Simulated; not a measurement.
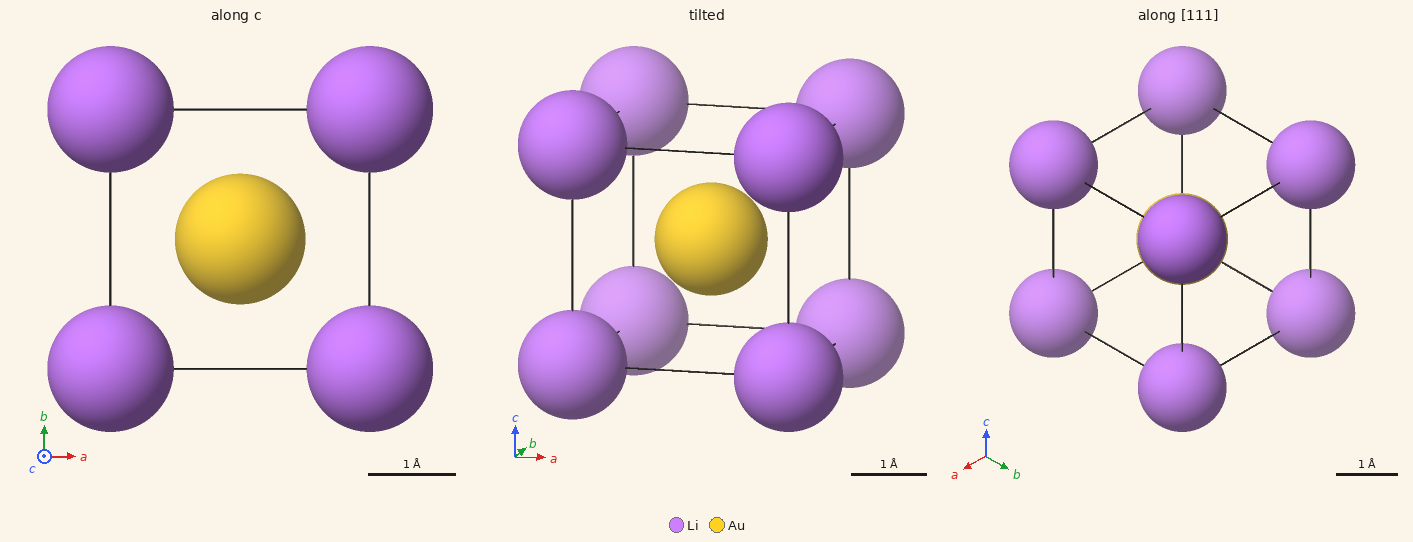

Drawn in the spheres-only manner and seen along the c axis, slightly off an axis and along [111]. The box is the conventional unit cell; atoms on or close to its faces, edges and corners are drawn wherever they repeat. Cell: a = 3.008 Å, b = 3.008 Å, c = 3.008 Å, α = 90.00°, β = 90.00°, γ = 90.00°.

- Its composition is LiAu.
- It belongs to space group Pm-3m (No. 221) and has a primitive cubic lattice.
- Among the common structure types it is caesium chloride (CsCl, B2) type.
- Counting shared atoms by their share gives 1 Li, 1 Au, or 2 atoms.
- Li bonds to eight Au in a cubic arrangement at about 2.6 Å. The coordination shell of Au holds eight Li in a cubic arrangement at about 2.6 Å.

The structure was taken from a structure listed in the Materials Project. Earlier steps of the study may have refined or changed the cell and positions. It was run through an electronic-structure code as a DFT input.

Time and hardware: the LDA single point behind this (2 atoms in its input) took 6.9 s of wall time on one thread (processor not recorded). The program was a development build.
